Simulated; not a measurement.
**From HfC to ZrC**

System: HfC (Fm-3m, 2 atoms in the cell).
Method of run 1: DFT PBE, scalar-relativistic, plane waves, PAW, no spin polarisation.
System of run 2: ZrC (Fm-3m, 2 atoms in the cell).

On run 1: The structure was made by swapping elements on the sites of another compound; it need not be a known phase. On run 2: The structure was made by swapping elements on the sites of another compound; it need not be a known phase. It belongs to a series of runs on one base structure; here: Ti -> Zr on all its sites, cell and atoms relaxed. Text and figures count atoms from 1; the logs count them from 0 in places.

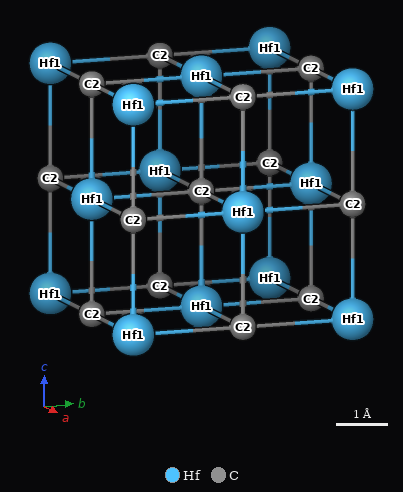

**Figure 1.** The starting structure (ball-and-stick view of the cell 4 times as large as that of the calculation, set on its symmetry axes, seen slightly off an axis; atoms are numbered from 1 in the order of the input). Near neighbours in the crystal (not all of them lie inside the picture): Hf has 6 C at 2.32 Å; C has 6 Hf at 2.32 Å.

Input file, run 1:
```yaml
crystal:
  lattice:
    - [0.0, 2.324825546, 2.324825546]
    - [2.324825546, 0.0, 2.324825546]
    - [2.324825546, 2.324825546, 0.0]
  atoms:
    - { symbol: Hf, position: [0.0, 0.0, 0.0] }
    - { symbol: C, position: [0.5, 0.5, 0.5] }
basis:
  ecutwfc: 420
kpoints:
  mp_grid: { grid: [16, 16, 16] }
hamiltonian:
  xc: pbe
scf:
  occupations: { method: gaussian, width: 0.1 }
output:
  forces: true
  stress: true
  eigenvalues: true
relax:
  adjacent_minimum: "off"
  f_tol: 0.01
  max_steps: 60
  cell: { stress_tol: 0.1 }
```

Command:
```bash
dft run input.yaml --threads 1 --pin off --max-ram 2560MiB --backend cpu --events-out ev --progress --plain --runs-dir out
```

Hardware: 1 thread of Intel Xeon (Emerald Rapids), 32 GiB of memory available, shared host.

Output, shortened to warnings, some set-up lines, iterations and results (run 1):
```
Basis set: ecut = 420 eV, 531 PW (Γ), exchange–correlation on 48×48×48 points (8 copies of the dense FFT grid, shifted against one another)
Symmetry: 48 space group operations
k-points: 145 of 4096
Initial density: superposition of atomic densities (neutral atoms: chi_scale 0, normalization atom), corrected by the library's trained network
[...]
SCF iter   1: F=—  HF=-15974.142157 eV  |F-HF|=—  |Δ(HF+E_count)|=         —  Δρ=1.71e-3  dr2=7.62e-4  ethr=1.77e-3  ⟨swp⟩=4.8  Hψ=11303  notcnv=0
SCF iter   2: F=—  HF=-15974.141905 eV  |F-HF|=—  |Δ(HF+E_count)|=   2.52e-4  Δρ=7.95e-4  dr2=1.01e-4  ethr=2.54e-6  ⟨swp⟩=2.2  Hψ=5724  notcnv=0
SCF iter   3: F=—  HF=-15974.141923 eV  |F-HF|=—  |Δ(HF+E_count)|=   1.74e-5  Δρ=3.43e-4  dr2=1.19e-5  ethr=3.36e-7  ⟨swp⟩=2.1  Hψ=4734  notcnv=0
SCF iter   4: F=—  HF=-15974.141920 eV  |F-HF|=—  |Δ(HF+E_count)|=   2.96e-6  Δρ=1.76e-4  dr2=3.83e-6  ethr=3.96e-8  ⟨swp⟩=3.0  Hψ=5873  notcnv=0
SCF iter   5: F=—  HF=-15974.141920 eV  |F-HF|=—  |Δ(HF+E_count)|=   6.65e-7  Δρ=4.67e-5  dr2=3.43e-7  ethr=1.28e-8  ⟨swp⟩=2.2  Hψ=4966  notcnv=0
[... 16 lines ...]
SCF iter   3: F=—  HF=-15974.141938 eV  |F-HF|=—  |Δ(HF+E_count)|=   2.02e-9  Δρ=3.08e-6  dr2=2.28e-9  ethr=2.09e-11  ⟨swp⟩=2.1  Hψ=3945  notcnv=0
SCF iter   4: F=—  HF=-15974.141938 eV  |F-HF|=—  |Δ(HF+E_count)|=  1.22e-10  Δρ=8.49e-7  dr2=1.63e-10  ethr=7.59e-12  ⟨swp⟩=2.0  Hψ=4929  notcnv=0
SCF iter   5: F=-15974.141938 eV  HF=-15974.141938 eV  |F-HF|=1.82e-12  |Δ(HF+E_count)|=  1.24e-10  Δρ=3.51e-7  dr2=2.95e-11  ethr=1.00e-12  ⟨swp⟩=5.4  Hψ=11787  notcnv=0
SCF 4 converged in 5 iterations: F = -15974.141938 eV  dr2 = 2.95e-11
relax step   4: F+E_penalty+E_count = -15974.14193829 eV  Δ(F+E_penalty+E_count) = -3.649e-5 eV  max|allowed force component| = 5.259e-30 eV/Å  Δτ_max = 0.0000 Å  P = +0.002 …
basis re-selected at this cell: Δ(F+E_penalty+E_count) = -3.649e-5 eV, ΔP = +0.002 GPa vs the last step (what re-selecting the basis moved, of the pressure what is left beyond the Pulay correction that the steps carried, after the strain that the cell walked since its last selection, with what the …
SCF converged after 5 iterations
Free energy (F): -15974.141938 eV
Harris-Foulkes:  -15974.141938 eV  (|F-HF|=1.82e-12)
Internal energy: -15974.139771 eV  (E = F + TS)
E sigma→0 (E₀):  -15974.140855 eV
Entropy (-TS):   -0.002167 eV (-1.084 meV/atom)
Fermi energy:    20.098174 eV
--- Per-component energies (eV) ---
  E_band       = 111.012968
  E_kinetic    = 511.332472
  E_local      = -4989.610246  (includes V_loc(G=0)·N_el)
  E_nonlocal   = -1216.960586
  E_hartree    = 2358.466722
  E_xc         = -348.931787
  E_vxc        = -326.967603  (∫ρ·V_xc dr)
  E_paw        = -7026.683709  (= ΣΔE_a)
  E_vpaw       = 1416.285771  (= ΣTr[D̂ρ^β])
  E_aug_tail   = 0.000006  (compensation charges beyond the density's cutoff)
  E_ewald      = -5261.752642
  E_smearing   = -0.002167  (= −TS)
  E_closure    = -0.000000  (closes the sum)
  Σ components = -15974.141938   (vs F -15974.141938, Δ=0.00e0)
--- Forces (eV/Å), atoms counted from 1 ---
  atom   1  Hf    -0.00000000     0.00000000     0.00000000
  atom   2  C      0.00000000     0.00000000    -0.00000000
  max |Σ_I F_I| component: 2.50e-30 eV/Å
--- Stress (GPa, compression-positive) ---
        0.001816      -0.000000      -0.000000
       -0.000000       0.001816      -0.000000
       -0.000000      -0.000000       0.001816
  P = ⅓ Tr σ = 0.0018 GPa (0.018 kbar)
--- Relaxed structure (3 steps of the walk, 3 accepted, 1 SCFs on fresh bases) ---
  F+E_penalty+E_count = -15974.14193829 eV   max|allowed force component| = 5.259e-30 eV/Å   (the final SCF, on the basis selected at the relaxed cell)
  cell:  # Å, volume = 25.1604 Å³
    - [1.1464587074015077e-33, 2.325745797325911, 2.325745797325911]
    - [2.325745797325911, 3.566760423026913e-33, 2.325745797325911]
    - [2.325745797325911, 2.325745797325911, 4.203681927138861e-33]
  atoms:
    - { symbol: Hf, position: [-2.1573414711192676e-37, 1.8202568662575182e-37, 6.000105966551452e-37] }
    - { symbol: C, position: [0.5, 0.5, 0.5] }
```

The input of run 2 differs as follows (lines with − go, lines with + come):
```diff
-    - [0.0, 2.324825546, 2.324825546]
-    - [2.324825546, 0.0, 2.324825546]
-    - [2.324825546, 2.324825546, 0.0]
+    - [0.0, 2.3531596055, 2.3531596055]
+    - [2.3531596055, 0.0, 2.3531596055]
+    - [2.3531596055, 2.3531596055, 0.0]
-    - { symbol: Hf, position: [0.0, 0.0, 0.0] }
+    - { symbol: Zr, position: [0.0, 0.0, 0.0] }
```

How does run 2 compare with run 1?

The total energies belong to different systems, so their difference says nothing on which is more stable or more accurate. The volume per atom goes from 12.58 to 13.05 Å³. The SCF takes 25 iterations over all geometry steps against 18.

Output, shortened to warnings, some set-up lines, iterations and results (run 2):
```
Basis set: ecut = 420 eV, 531 PW (Γ), exchange–correlation on 48×48×48 points (8 copies of the dense FFT grid, shifted against one another)
Symmetry: 48 space group operations
k-points: 145 of 4096
Initial density: superposition of atomic densities (neutral atoms: chi_scale 0, normalization atom), corrected by the library's trained network
[...]
SCF iter   1: F=—  HF=-4436.496411 eV  |F-HF|=—  |Δ(HF+E_count)|=         —  Δρ=1.42e-3  dr2=5.04e-4  ethr=1.77e-3  ⟨swp⟩=5.0  Hψ=8724  notcnv=0
SCF iter   2: F=—  HF=-4436.496083 eV  |F-HF|=—  |Δ(HF+E_count)|=   3.28e-4  Δρ=8.15e-4  dr2=1.84e-4  ethr=3.15e-6  ⟨swp⟩=2.3  Hψ=3852  notcnv=0
SCF iter   3: F=—  HF=-4436.496078 eV  |F-HF|=—  |Δ(HF+E_count)|=   5.53e-6  Δρ=2.53e-4  dr2=1.43e-5  ethr=1.15e-6  ⟨swp⟩=2.0  Hψ=2235  notcnv=0
SCF iter   4: F=—  HF=-4436.496073 eV  |F-HF|=—  |Δ(HF+E_count)|=   4.37e-6  Δρ=8.64e-5  dr2=1.64e-6  ethr=8.95e-8  ⟨swp⟩=2.2  Hψ=2817  notcnv=0
SCF iter   5: F=-4436.496073 eV  HF=-4436.496073 eV  |F-HF|=3.98e-9  |Δ(HF+E_count)|=   5.64e-7  Δρ=9.67e-6  dr2=1.09e-8  ethr=1.03e-8  ⟨swp⟩=2.0  Hψ=2878  notcnv=0
[... 23 lines ...]
SCF iter   5: F=-4436.496108 eV  HF=-4436.496108 eV  |F-HF|=2.73e-12  |Δ(HF+E_count)|=  2.73e-12  Δρ=6.63e-8  dr2=1.09e-12  ethr=1.00e-12  ⟨swp⟩=1.0  Hψ=1740  notcnv=0
SCF iter   6: F=-4436.496108 eV  HF=-4436.496108 eV  |F-HF|=9.09e-13  |Δ(HF+E_count)|=  1.82e-12  Δρ=1.61e-8  dr2=7.73e-14  ethr=1.00e-12  ⟨swp⟩=1.0  Hψ=1740  notcnv=0
SCF iter   7: F=-4436.496108 eV  HF=-4436.496108 eV  |F-HF|=3.64e-12  |Δ(HF+E_count)|=  2.73e-12  Δρ=7.82e-9  dr2=1.72e-14  ethr=1.00e-12  ⟨swp⟩=1.2  Hψ=4094  notcnv=0
SCF 4 converged in 7 iterations: F = -4436.496108 eV  dr2 = 1.72e-14
relax step   4: F+E_penalty+E_count = -4436.49610848 eV  Δ(F+E_penalty+E_count) = -4.449e-5 eV  max|allowed force component| = 1.118e-29 eV/Å  Δτ_max = 0.0000 Å  P = +0.002 …
basis re-selected at this cell: Δ(F+E_penalty+E_count) = -4.449e-5 eV, ΔP = +0.003 GPa vs the last step (what re-selecting the basis moved, of the pressure what is left beyond the Pulay correction that the steps carried, after the strain that the cell walked since its last selection, with what the …
SCF converged after 7 iterations
Free energy (F): -4436.496108 eV
Harris-Foulkes:  -4436.496108 eV  (|F-HF|=3.64e-12)
Internal energy: -4436.494173 eV  (E = F + TS)
E sigma→0 (E₀):  -4436.495141 eV
Entropy (-TS):   -0.001935 eV (-0.968 meV/atom)
Fermi energy:    14.766739 eV
--- Per-component energies (eV) ---
  E_band       = -50.220802
  E_kinetic    = 422.210534
  E_local      = -597.440408  (includes V_loc(G=0)·N_el)
  E_nonlocal   = 104.385109
  E_hartree    = 179.336130
  E_xc         = -211.336640
  E_vxc        = -252.647673  (∫ρ·V_xc dr)
  E_paw        = -3051.987269  (= ΣΔE_a)
  E_vpaw       = -85.400656  (= ΣTr[D̂ρ^β])
  E_aug_tail   = 0.000034  (compensation charges beyond the density's cutoff)
  E_ewald      = -1281.661662
  E_smearing   = -0.001935  (= −TS)
  E_closure    = -0.000000  (closes the sum)
  Σ components = -4436.496108   (vs F -4436.496108, Δ=0.00e0)
--- Forces (eV/Å), atoms counted from 1 ---
  atom   1  Zr    -0.00000000     0.00000000     0.00000000
  atom   2  C      0.00000000     0.00000000     0.00000000
  max |Σ_I F_I| component: 2.39e-29 eV/Å
--- Stress (GPa, compression-positive) ---
        0.002041      -0.000000      -0.000000
       -0.000000       0.002041      -0.000000
       -0.000000      -0.000000       0.002041
  P = ⅓ Tr σ = 0.0020 GPa (0.020 kbar)
--- Relaxed structure (3 steps of the walk, 3 accepted, 1 SCFs on fresh bases) ---
  F+E_penalty+E_count = -4436.49610848 eV   max|allowed force component| = 1.118e-29 eV/Å   (the final SCF, on the basis selected at the relaxed cell)
  cell:  # Å, volume = 26.0985 Å³
    - [-2.5476860164477946e-34, 2.354301482244167, 2.354301482244167]
    - [2.354301482244167, -9.935975464146399e-34, 2.354301482244167]
    - [2.354301482244167, 2.354301482244167, 3.821529024671692e-34]
  atoms:
    - { symbol: Zr, position: [-7.992619612010352e-37, 8.125829938876796e-37, 9.191512553810765e-37] }
    - { symbol: C, position: [0.49999999999999994, 0.49999999999999994, 0.49999999999999994] }
```

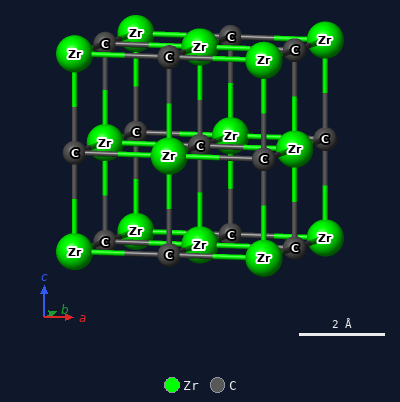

**Figure 2.** The input structure of run 2 (ball-and-stick view of the cell 4 times as large as that of the calculation, set on its symmetry axes, seen slightly off an axis).

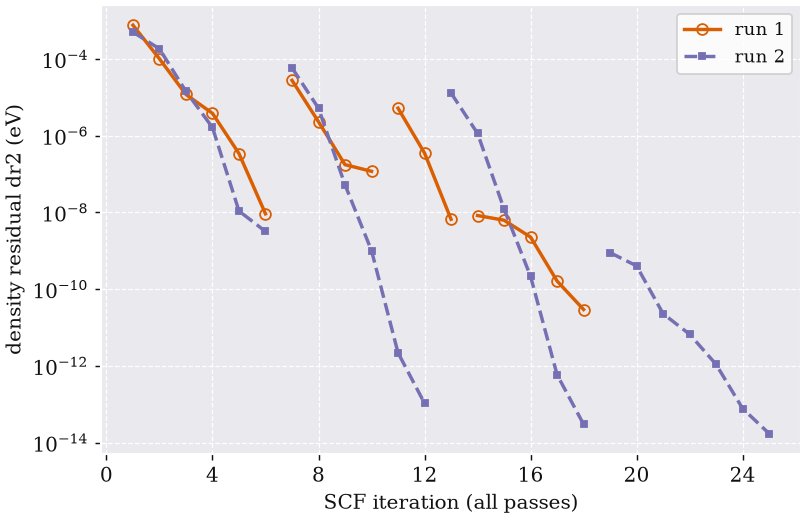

**Figure 3.** Convergence of the two runs: density residual dr2 against the SCF iteration. A break in a curve parts two SCF passes. Run 1 takes 18 iterations in all, and run 2 takes 25.

The two runs side by side:

```tsv
quantity	run 1	run 2
outcome	converged	converged
free energy per atom (eV)	−7987.0710	−2218.2481
energy per atom, smearing taken to zero (eV)	−7987.0704	−2218.2476
gap on the mesh (eV)	0.00	0.00
pressure (GPa)	0.00	0.00
volume per atom (Å³)	12.58	13.05
largest force (eV/Å)	0.000	0.000
SCF iterations	18	25
irreducible k-points	145	145
wall time (shared host)	7.6 s	5.9 s
```

For run 1: Spin–orbit coupling is left out, which matters for Hf.
